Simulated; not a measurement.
TiZn$_{3}$: several calculations on one system

### Vibrations

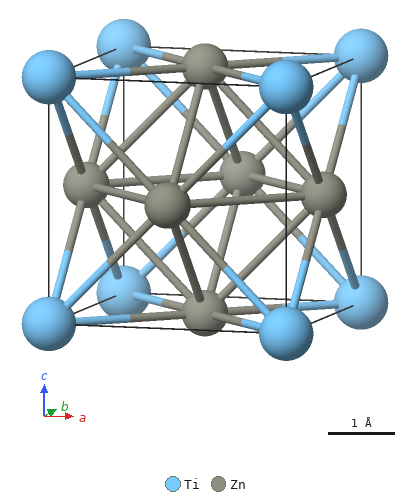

Normal modes of a crystal of TiZn3, space group Pm-3m (No. 221), at the zone centre. A ball-and-stick model of the cell of the calculation, seen slightly off an axis.

The calculation used DFT LDA, scalar-relativistic, plane waves, PAW. Settings: plane-wave cutoff 420 eV; k-point mesh 12 × 12 × 12; occupations fermi dirac; smearing width 0.15 eV; no spin polarisation.

The frequencies depend somewhat on the k-mesh and the smearing.

Q: Which optical modes does it have, at what frequencies, and is it stable there?

A: The calculation's cell holds 4 atoms, so there are 9 optical modes, in 3 levels. The optical modes span T₂u + 2T₁u. No level is unstable.

```csv
level,symmetry,frequency (cm⁻¹),activity
1,T₂u,148,silent
2,T₁u,155,infrared-active
3,T₁u,273,infrared-active
```

The crystal is a metal, so free carriers screen the infrared response.

The displacement patterns (one member of each degenerate set):

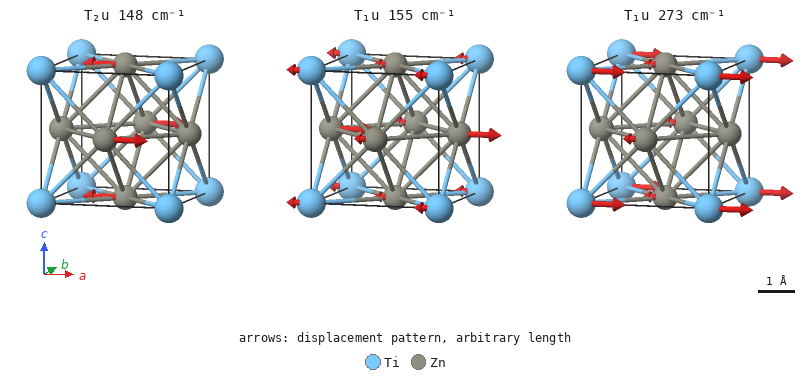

### Vibrations

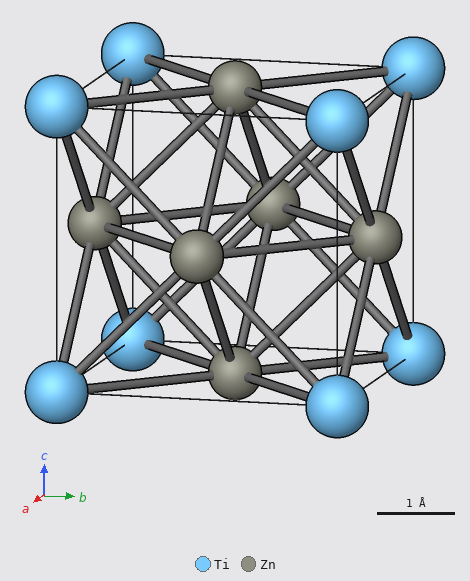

Phonons of a crystal of TiZn3 at 0.98 times its rest volume, space group Pm-3m (No. 221), at the zone centre. The picture is a ball-and-stick view of the cell of the calculation, seen slightly off an axis.

Method: DFT LDA, scalar-relativistic, plane waves, PAW. Settings: plane-wave cutoff 420 eV; k-point mesh 12 × 12 × 12; occupations fermi dirac; smearing width 0.15 eV; no spin polarisation.

The frequencies depend somewhat on the k-mesh and the smearing.

Question: Give the spectrum at this point.

Answer: The calculation's cell holds 4 atoms, so there are 9 optical modes, in 3 levels. The optical modes span T₂u + 2T₁u. No level is unstable.

```csv
level,symmetry,frequency (cm⁻¹),activity
1,T₂u,154,silent
2,T₁u,161,infrared-active
3,T₁u,283,infrared-active
```

The crystal is a metal, so free carriers screen the infrared response.

The modes drawn as arrows (one member of each degenerate set):

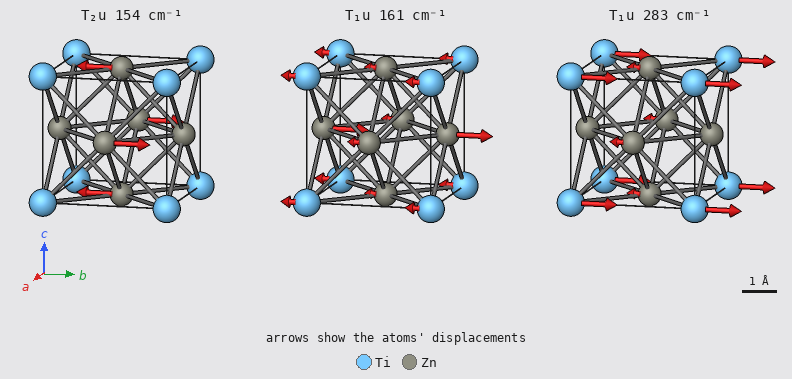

### Softest mode

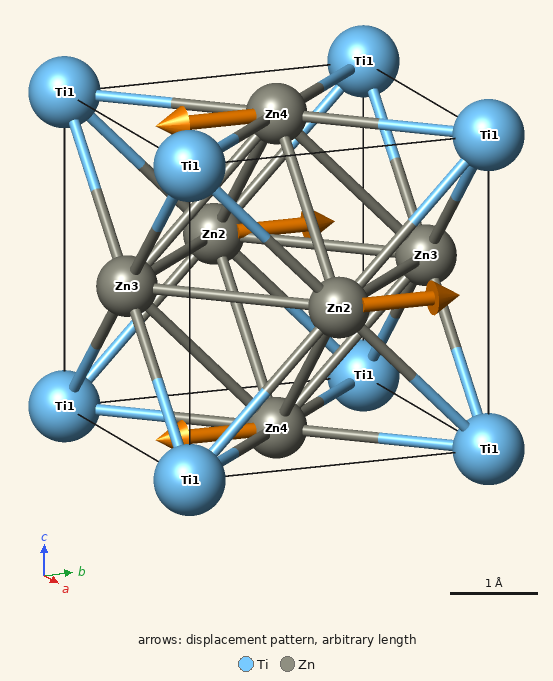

The lowest optical mode of solid TiZn$_{3}$ relaxed at 8 GPa, space group Pm-3m (No. 221), at the zone centre. The orange arrows are the displacements of the atoms (eigenvector over the root of the mass), of arbitrary overall length and sign. The picture is a ball-and-stick view of the cell of the calculation, seen slightly off an axis.

These are results of an electronic-structure code, DFT LDA, scalar-relativistic, plane waves, PAW, not measurements.

Input file:
```yaml
crystal:
  lattice:
    - [3.7378026722, 0.0, 0.0]
    - [0.0, 3.7378026722, 0.0]
    - [0.0, 0.0, 3.7378026722]
  atoms:
    - { symbol: Ti, position: [0.0, 0.0, 0.0] }
    - { symbol: Zn, position: [0.0, 0.5, 0.5] }
    - { symbol: Zn, position: [0.5, 0.0, 0.5] }
    - { symbol: Zn, position: [0.5, 0.5, 0.0] }
basis:
  ecutwfc: 420
kpoints:
  mp_grid: { grid: [12, 12, 12] }
hamiltonian:
  xc: lda
scf:
  occupations: { method: fermi_dirac, width: 0.15 }
output:
  eigenvalues: true
phonons:
  method: dfpt
  eigenvectors: true
```

Command:
```bash
dft run input.yaml --threads 1 --pin off --max-ram 3072MiB --backend cpu --events-out ev --progress --plain --runs-dir out
```

The frequencies depend somewhat on the k-mesh and the smearing.

Is the structure stable against all modes at this point?

Answer. Yes: this softest mode has a real frequency, and so have all others here. That speaks for this wave vector alone: the rest of the zone wasn't checked in this run. This is the T₂u mode (triply degenerate; one member of the set is drawn) at 165 cm⁻¹, the lowest optical level, silent by symmetry (neither infrared- nor Raman-active). The Ti atoms stay at rest; all motion is along b; atoms of one kind move against one another, with no net shift of their sublattice.

### Softest mode

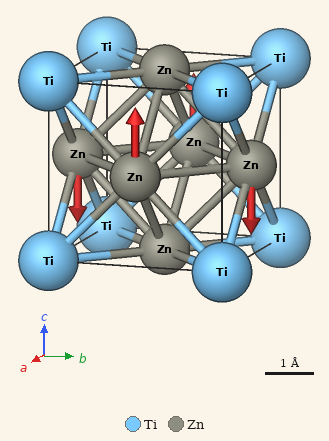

The lowest optical mode of crystalline TiZn$_{3}$ at 1.02 times its rest volume, space group Pm-3m (No. 221), at the zone centre. The red arrows are the displacements of the atoms (eigenvector over the root of the mass), of arbitrary overall length and sign. A ball-and-stick model of the cell of the calculation, seen slightly off an axis.

These are results of DFT LDA, scalar-relativistic, plane waves, PAW, not measurements. Set-up: plane-wave cutoff 420 eV; k-point mesh 12 × 12 × 12; occupations fermi dirac; smearing width 0.15 eV; no spin polarisation.

The frequencies depend somewhat on the k-mesh and the smearing.

Is the structure stable against all modes at this point?

Answer. Yes: this softest mode has a real frequency, and so have all others here. That speaks for this wave vector alone: the rest of the zone wasn't checked in this run. This is the T₂u mode (triply degenerate; one member of the set is drawn) at 142 cm⁻¹, the lowest optical level, silent by symmetry (neither infrared- nor Raman-active). The Ti atoms stay at rest; all motion is along c; atoms of one kind move against one another, with no net shift of their sublattice.

Time and hardware: 4 timed runs behind this (LDA phonon) took 3.9 to 4.8 min of wall time each, on one thread of Arm Neoverse V1. The hosts were shared, and the program was a development build.
